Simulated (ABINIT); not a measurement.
**Run report: Ta2N, geometry relaxation (part 1 of 3)**

Ta2N (P-3m1, 3 atoms in the cell), computed with Kohn-Sham DFT of a periodic cell, PBEsol, JTH PAW PBE v2.0, no spin polarisation (ABINIT 10.8.3).

The structure derives from a Materials Project entry.

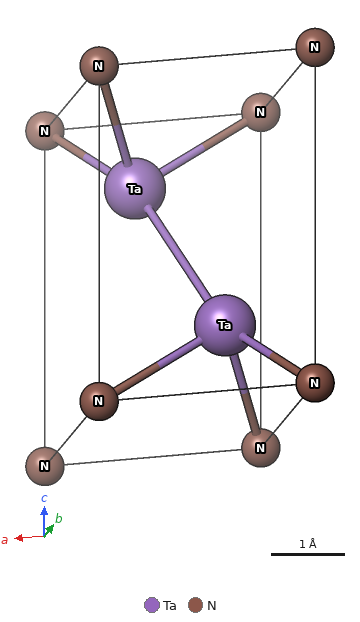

Figure 1. The structure as given in the input (ball-and-stick view of the cell of the calculation, seen at an oblique angle). An atom can appear more than once, as a periodic image. Near neighbours in the periodic cell (some may lie outside the picture): Ta has 3 N at 2.18 Å and 12 Ta at 2.99 to 3.11 Å; N has 6 Ta at 2.18 Å.

### Results in brief

- outcome: converged
- space group (tolerance 0.01 Å): P-3m1 (164)
- electrons treated: 31
- free energy: −3487.2793 eV
- Fermi energy: 3.799 eV
- gap on the k-point mesh: none (metallic)
- pressure: 0.01 GPa
- final volume: 39.68 Å³
- largest force (length of the vector) at the end: 0.001 eV/Å
- final cell: a = 3.087 Å, b = 3.087 Å, c = 4.807 Å, α = 90.00°, β = 90.00°, γ = 120.00°
- hardware: 1 thread of Arm Neoverse V2, 24 GiB of memory available, shared host

### Notes

Spin–orbit coupling is left out, which matters for Ta. The cell holds an odd number of electrons but the run has no spin polarisation.

### The input
```
# Pseudopotentials
pp_dirpath "./"
pseudos "Ta.GGA_PBE-JTH.xml, N.GGA_PBE-JTH.xml"

# Structure
acell 3*1.0 Angstrom
rprim
     3.1128615060     0.0000000000     0.0000000000
    -1.5564307530     2.6958171426     0.0000000000
     0.0000000000     0.0000000000     4.8698410000
ntypat 2
znucl 73 7
natom 3
typat 1 1 2
xred
     0.3333333333     0.6666666667     0.2547110000
     0.6666666667     0.3333333333     0.7452890000
     0.0000000000     0.0000000000     0.0000000000
chkprim 0
chksymtnons 0
tolsym 1.0e-6

# Plane-wave basis
ecut 26.0
pawecutdg 48.0
pawxcdev 0

# k points
kptopt 1
ngkpt 8 8 5
nshiftk 1
shiftk 0.0 0.0 0.0

# Exchange and correlation
ixc -116133

# Bands and occupations
nband 20
occopt 3
tsmear 0.05 eV

# SCF cycle
nstep 100
tolvrs 1.0e-9

# Output
iomode 3
prtwf 0
prtden 0
prteig 0
prtebands 0
enunit 2

# Relaxation
ionmov 22
ntime 60
tolmxf 0.0001
optcell 2
dilatmx 1.08
ecutsm 0.5
```

Command:
```bash
abinit run.abi > log 2>&1
```

### Output
```
.Version 10.8.3 of ABINIT
 Symmetries : space group P-3 m 1 (#164); Bravais hP (primitive hexag.)
================================================================================
 Values of the parameters that define the memory need of the present run
     intxc =       0    ionmov =      22      iscf =      17    lmnmax =      18
     lnmax =       6     mgfft =      48  mpssoang =       3    mqgrid =    3100
     natom =       3  nloc_mem =       2    nspden =       1   nspinor =       1
    nsppol =       1      nsym =      12    n1xccc =       1    ntypat =       2
    occopt =       3   xclevel =       2
       mpw =        2243          nfft =       43200          nkpt =          40
 PAW method is used; the additional fine FFT grid is defined by:
   mgfftf=        64    nfftf =    102400
================================================================================
================================================================================

--------------------------------------------------------------------------------
------------- Echo of variables that govern the present computation ------------
--------------------------------------------------------------------------------
 -outvars: echo values of preprocessed input variables --------
            acell      1.8897261259E+00  1.8897261259E+00  1.8897261259E+00 Bohr
              amu      1.80947900E+02  1.40067400E+01
          chkprim           0
      chksymtnons           0
          dilatmx      1.08000000E+00
             ecut      2.60000000E+01 Hartree
           ecutsm      5.00000000E-01 Hartree
           enunit           2
           ionmov          22
              ixc     -116133
         kptrlatt        8    0    0      0    8    0      0    0    5
          kptrlen      4.60133288E+01
            natom           3
            nband          20
            ngfft          30      30      48
          ngfftdg          40      40      64
             nkpt          40
            nstep         100
             nsym          12
            ntime          60
           ntypat           2
           occopt           3
          optcell           2
        pawecutdg      4.80000000E+01 Hartree
         pawxcdev           0
           prtden           0
        prtebands           0
           prteig           0
            prtwf           0
            rprim      3.1128615060E+00  0.0000000000E+00  0.0000000000E+00
                      -1.5564307530E+00  2.6958171426E+00  0.0000000000E+00
                       0.0000000000E+00  0.0000000000E+00  4.8698410000E+00
          spgroup         164
           tolmxf      1.00000000E-04
           tolsym      1.00000000E-06
           tolvrs      1.00000000E-09
           tsmear      1.83746611E-03 Hartree
            typat      1  1  2
           useylm           1
           xangst     -5.7599508607E-17  1.7972114284E+00  1.2404020710E+00
                       1.5564307530E+00  8.9860571420E-01  3.6294389290E+00
                       0.0000000000E+00  0.0000000000E+00  0.0000000000E+00
            xcart     -1.0884729625E-16  3.3962373900E+00  2.3440202001E+00
                       2.9412278571E+00  1.6981186950E+00  6.8586455666E+00
                       0.0000000000E+00  0.0000000000E+00  0.0000000000E+00
             xred      3.3333333333E-01  6.6666666667E-01  2.5471100000E-01
                       6.6666666667E-01  3.3333333333E-01  7.4528900000E-01
                       0.0000000000E+00  0.0000000000E+00  0.0000000000E+00
            znucl       73.00000    7.00000

================================================================================

 chkinp: Checking input parameters for consistency.

================================================================================
== DATASET  1 ==================================================================

--- !DatasetInfo
iteration_state: {dtset: 1, }
dimensions: {natom: 3, nkpt: 40, mband: 20, nsppol: 1, nspinor: 1, nspden: 1, mpw: 2243, }
cutoff_energies: {ecut:  26.0, pawecutdg:  48.0, }
electrons: {nelect:   3.10000000E+01, charge:   0.00000000E+00, occopt:   3.00000000E+00, tsmear:   1.83746611E-03, }
meta: {optdriver: 0, ionmov: 22, optcell: 2, iscf: 17, paral_kgb: 0, }
...

 Real(R)+Recip(G) space primitive vectors, cartesian coordinates (Bohr,Bohr^-1):
 R(1)=  5.8824557  0.0000000  0.0000000  G(1)=  0.1699970  0.0981478  0.0000000
 R(2)= -2.9412279  5.0943561  0.0000000  G(2)=  0.0000000  0.1962957  0.0000000
 R(3)=  0.0000000  0.0000000  9.2026658  G(3)=  0.0000000  0.0000000  0.1086642
 Unit cell volume ucvol=  2.7577927E+02 bohr^3
 Angles (23,13,12)=  9.00000000E+01  9.00000000E+01  1.20000000E+02 degrees

 Coarse grid specifications (used for wave-functions):

 getcut: wavevector=  0.0000  0.0000  0.0000  ngfft=  30  30  48
         ecut(hartree)=     30.326   => boxcut(ratio)=   2.05877

 Fine grid specifications (used for densities):

 getcut: wavevector=  0.0000  0.0000  0.0000  ngfft=  40  40  64
         ecut(hartree)=     55.987   => boxcut(ratio)=   2.01879

--- Pseudopotential description ------------------------------------------------
- pspini: atom type   1  psp file is ./Ta.GGA_PBE-JTH.xml
 Pseudopotential format is: paw10
 basis_size (lnmax)=  6 (lmn_size= 18), orbitals=   0   0   1   1   2   2
 Spheres core radius: rc_sph= 2.41973345
 Shapefunction is SIN type: shapef(r)=[sin(pi*r/rshp)/(pi*r/rshp)]**2
 Radius for shape functions =  2.11065461
 Compensation charge density is not taken into account in XC energy/potential

- pspini: atom type   2  psp file is ./N.GGA_PBE-JTH.xml
 Pseudopotential format is: paw10
 basis_size (lnmax)=  4 (lmn_size=  8), orbitals=   0   0   1   1
 Spheres core radius: rc_sph= 1.20497474
 Shapefunction is SIN type: shapef(r)=[sin(pi*r/rshp)/(pi*r/rshp)]**2
 Radius for shape functions =  1.00243812
 Compensation charge density is not taken into account in XC energy/potential

   4.86425833E+03                                ecore*ucvol(ha*bohr**3)
--------------------------------------------------------------------------------

================================================================================

=== [ionmov=22] Limited-memory Broyden-Fletcher-Goldfarb-Shanno method
================================================================================

--- Iteration: ( 1/60) Internal Cycle: (1/1)
--------------------------------------------------------------------------------

---SELF-CONSISTENT-FIELD CONVERGENCE--------------------------------------------

--- !BeginCycle
iteration_state: {dtset: 1, itime: 1, icycle: 1, }
solver: {iscf: 17, nstep: 100, nline: 4, wfoptalg: 10, }
tolerances: {tolvrs: 1.00E-09, }
...

     iter   Etot(hartree)      deltaE(h)  residm     nres2
 ETOT  1  -122.48033152030    -1.225E+02 1.306E+01 2.938E+01
 ETOT  2  -128.51920768586    -6.039E+00 1.694E-01 1.722E+02
 ETOT  3  -128.27281545387     2.464E-01 6.786E-02 6.378E+01
 ETOT  4  -128.17826824912     9.455E-02 3.009E-02 1.060E+01
 ETOT  5  -128.21543870454    -3.717E-02 1.207E-02 3.002E+01
 ETOT  6  -128.14993068312     6.551E-02 1.242E-02 5.294E+00
 ETOT  7  -128.15398889252    -4.058E-03 7.609E-03 4.148E-01
 ETOT  8  -128.15404040922    -5.152E-05 2.207E-03 2.524E-01
 ETOT  9  -128.15431992872    -2.795E-04 3.771E-03 3.431E-01
 ETOT 10  -128.15378394385     5.360E-04 2.667E-03 6.677E-02
 ETOT 11  -128.15379788541    -1.394E-05 1.792E-03 3.092E-02
 ETOT 12  -128.15379576935     2.116E-06 8.751E-04 2.780E-02
 ETOT 13  -128.15376977956     2.599E-05 1.376E-03 7.499E-03
 ETOT 14  -128.15376246954     7.310E-06 4.534E-04 1.307E-03
 ETOT 15  -128.15376133162     1.138E-06 9.274E-04 2.653E-04
 ETOT 16  -128.15376115627     1.753E-07 2.102E-04 8.994E-05
 ETOT 17  -128.15376107375     8.253E-08 4.438E-04 1.075E-05
 ETOT 18  -128.15376106872     5.030E-09 1.091E-04 2.772E-06
 ETOT 19  -128.15376106658     2.139E-09 2.568E-04 2.378E-07
 ETOT 20  -128.15376106620     3.832E-10 6.812E-05 3.565E-08
 ETOT 21  -128.15376106618     1.143E-11 1.577E-04 2.904E-09
 ETOT 22  -128.15376106618     2.103E-12 4.456E-05 1.070E-10

 At SCF step   22       nres2   =  1.07E-10 < tolvrs=  1.00E-09 =>converged.

 Cartesian components of stress tensor (hartree/bohr^3)
  sigma(1 1)=  2.98691077E-04  sigma(3 2)=  0.00000000E+00
  sigma(2 2)=  2.98691080E-04  sigma(3 1)=  0.00000000E+00
  sigma(3 3)=  3.05515443E-04  sigma(2 1)=  0.00000000E+00

--- !ResultsGS
iteration_state: {dtset: 1, itime: 1, icycle: 1, }
comment   : Summary of ground state results
lattice_vectors:
- [  5.8824557,   0.0000000,   0.0000000, ]
- [ -2.9412279,   5.0943561,   0.0000000, ]
- [  0.0000000,   0.0000000,   9.2026658, ]
lattice_lengths: [   5.88246,    5.88246,    9.20267, ]
lattice_angles: [ 90.000,  90.000, 120.000, ] # degrees, (23, 13, 12)
lattice_volume:   2.7577927E+02
convergence: {deltae:  2.103E-12, res2:  1.070E-10, residm:  4.456E-05, diffor: null, }
etotal    :  -1.28153761E+02
entropy   :   0.00000000E+00
fermie    :   1.33281379E-01
cartesian_stress_tensor: # hartree/bohr^3
- [  2.98691077E-04,   0.00000000E+00,   0.00000000E+00, ]
- [  0.00000000E+00,   2.98691080E-04,   0.00000000E+00, ]
- [  0.00000000E+00,   0.00000000E+00,   3.05515443E-04, ]
pressure_GPa:  -8.8547E+00
xred      :
- [  3.3333E-01,   6.6667E-01,   2.5471E-01, Ta]
- [  6.6667E-01,   3.3333E-01,   7.4529E-01, Ta]
- [  0.0000E+00,   0.0000E+00,   0.0000E+00,  N]
cartesian_forces: # hartree/bohr
- [ -1.83096676E-28,  -1.05710915E-28,  -7.25337091E-03, ]
- [  1.83096676E-28,   1.05710915E-28,   7.25337091E-03, ]
- [ -0.00000000E+00,  -0.00000000E+00,  -0.00000000E+00, ]
force_length_stats: {min:   0.00000000E+00, max:   7.25337091E-03, mean:   4.83558061E-03, }
...

 Integrated electronic density in atomic spheres:
 ------------------------------------------------
 Atom  Sphere_radius  Integrated_density
    1        2.41973         10.62500656
    2        2.41973         10.62500656
    3        1.20497          2.57123189

---OUTPUT-----------------------------------------------------------------------

 Cartesian coordinates (xcart) [bohr]
 -1.08847296254430E-16  3.39623739002752E+00  2.34402020010622E+00
  2.94122785711042E+00  1.69811869501376E+00  6.85864556661065E+00
  0.00000000000000E+00  0.00000000000000E+00  0.00000000000000E+00
 Reduced coordinates (xred)
  3.33333333333333E-01  6.66666666666667E-01  2.54711000000000E-01
  6.66666666666667E-01  3.33333333333333E-01  7.45289000000000E-01
  0.00000000000000E+00  0.00000000000000E+00  0.00000000000000E+00
 Cartesian forces (fcart) [Ha/bohr]; max,rms= 7.25337E-03 3.41927E-03 (free atoms)
 -1.83096676216017E-28 -1.05710915303345E-28 -7.25337091092828E-03
  1.83096676216017E-28  1.05710915303345E-28  7.25337091092828E-03
 -0.00000000000000E+00 -0.00000000000000E+00 -0.00000000000000E+00
 Gradient of E wrt nuclear positions in reduced coordinates (gred)
  1.07705808926175E-27 -8.55903832911187E-44  6.67503481752997E-02
 -1.07705808926175E-27  8.55903832911187E-44 -6.67503481752997E-02
  0.00000000000000E+00 -0.00000000000000E+00  0.00000000000000E+00
 Scale of Primitive Cell (acell) [bohr]
  1.88972612590778E+00  1.88972612590778E+00  1.88972612590778E+00
 Real space primitive translations (rprimd) [bohr]
  5.88245571422084E+00  0.00000000000000E+00  0.00000000000000E+00
 -2.94122785711042E+00  5.09435608504129E+00  0.00000000000000E+00
  0.00000000000000E+00  0.00000000000000E+00  9.20266576671688E+00
 Unitary Cell Volume (ucvol) [Bohr^3]=  2.75779267272167E+02
 Angles (23,13,12)= [degrees]
  9.00000000000000E+01  9.00000000000000E+01  1.20000000000540E+02
 Lengths [Bohr]
  5.88245571422084E+00  5.88245571412480E+00  9.20266576671688E+00
 Stress tensor in cartesian coordinates (strten) [Ha/bohr^3]
  2.98691077360400E-04  0.00000000000000E+00  0.00000000000000E+00
  0.00000000000000E+00  2.98691080158023E-04  0.00000000000000E+00
  0.00000000000000E+00  0.00000000000000E+00  3.05515443048923E-04
 Total energy (etotal) [Ha]= -1.28153761066182E+02

--- Iteration: ( 2/60) Internal Cycle: (1/1)
--------------------------------------------------------------------------------

---SELF-CONSISTENT-FIELD CONVERGENCE--------------------------------------------

--- !BeginCycle
iteration_state: {dtset: 1, itime: 2, icycle: 1, }
solver: {iscf: 17, nstep: 100, nline: 4, wfoptalg: 10, }
tolerances: {tolvrs: 1.00E-09, }
...

     iter   Etot(hartree)      deltaE(h)  residm     nres2
 ETOT  1  -128.15843916970    -1.282E+02 1.467E+01 2.255E+00
 ETOT  2  -128.15576561126     2.674E-03 4.841E-02 2.720E-01
 ETOT  3  -128.15514825838     6.174E-04 9.229E-03 5.888E-02
 ETOT  4  -128.15509306797     5.519E-05 3.575E-03 8.608E-03
 ETOT  5  -128.15509986050    -6.793E-06 4.962E-04 5.605E-04
 ETOT  6  -128.15510028877    -4.283E-07 1.569E-04 4.368E-05
 ETOT  7  -128.15510028486     3.910E-09 4.433E-05 1.630E-06
 ETOT  8  -128.15510030390    -1.904E-08 1.277E-05 4.215E-07
 ETOT  9  -128.15510030264     1.264E-09 2.838E-05 1.606E-08
 ETOT 10  -128.15510030310    -4.580E-10 9.941E-06 1.364E-08
 ETOT 11  -128.15510030308     2.117E-11 2.057E-05 1.770E-09
 ETOT 12  -128.15510030308    -2.899E-12 9.129E-06 8.741E-10

 At SCF step   12       nres2   =  8.74E-10 < tolvrs=  1.00E-09 =>converged.

 Cartesian components of stress tensor (hartree/bohr^3)
  sigma(1 1)=  2.95121610E-05  sigma(3 2)=  0.00000000E+00
  sigma(2 2)=  2.95121640E-05  sigma(3 1)=  0.00000000E+00
  sigma(3 3)=  4.52147258E-05  sigma(2 1)=  0.00000000E+00

--- !ResultsGS
iteration_state: {dtset: 1, itime: 2, icycle: 1, }
comment   : Summary of ground state results
lattice_vectors:
- [  5.8297446,   0.0000000,   0.0000000, ]
- [ -2.9148723,   5.0487069,   0.0000000, ]
- [  0.0000000,   0.0000000,   9.1183191, ]
lattice_lengths: [   5.82974,    5.82974,    9.11832, ]
lattice_angles: [ 90.000,  90.000, 120.000, ] # degrees, (23, 13, 12)
lattice_volume:   2.6837649E+02
convergence: {deltae: -2.899E-12, res2:  8.741E-10, residm:  9.129E-06, diffor: null, }
etotal    :  -1.28155100E+02
entropy   :   0.00000000E+00
fermie    :   1.38851043E-01
cartesian_stress_tensor: # hartree/bohr^3
- [  2.95121610E-05,   0.00000000E+00,   0.00000000E+00, ]
- [  0.00000000E+00,   2.95121640E-05,   0.00000000E+00, ]
- [  0.00000000E+00,   0.00000000E+00,   4.52147258E-05, ]
pressure_GPa:  -1.0223E+00
xred      :
- [  3.3333E-01,   6.6667E-01,   2.5392E-01, Ta]
- [  6.6667E-01,   3.3333E-01,   7.4608E-01, Ta]
- [  0.0000E+00,   0.0000E+00,   0.0000E+00,  N]
cartesian_forces: # hartree/bohr
- [ -2.15544223E-28,  -3.73333546E-28,  -2.57010978E-03, ]
- [  6.15840637E-29,   2.13333455E-28,   2.57010978E-03, ]
- [  1.53960159E-28,   1.60000091E-28,  -0.00000000E+00, ]
force_length_stats: {min:   2.22044499E-28, max:   2.57010978E-03, mean:   1.71340652E-03, }
...

 Integrated electronic density in atomic spheres:
 ------------------------------------------------
 Atom  Sphere_radius  Integrated_density
    1        2.41973         10.67921853
    2        2.41973         10.67921853
    3        1.20497          2.60486747

---OUTPUT-----------------------------------------------------------------------
```
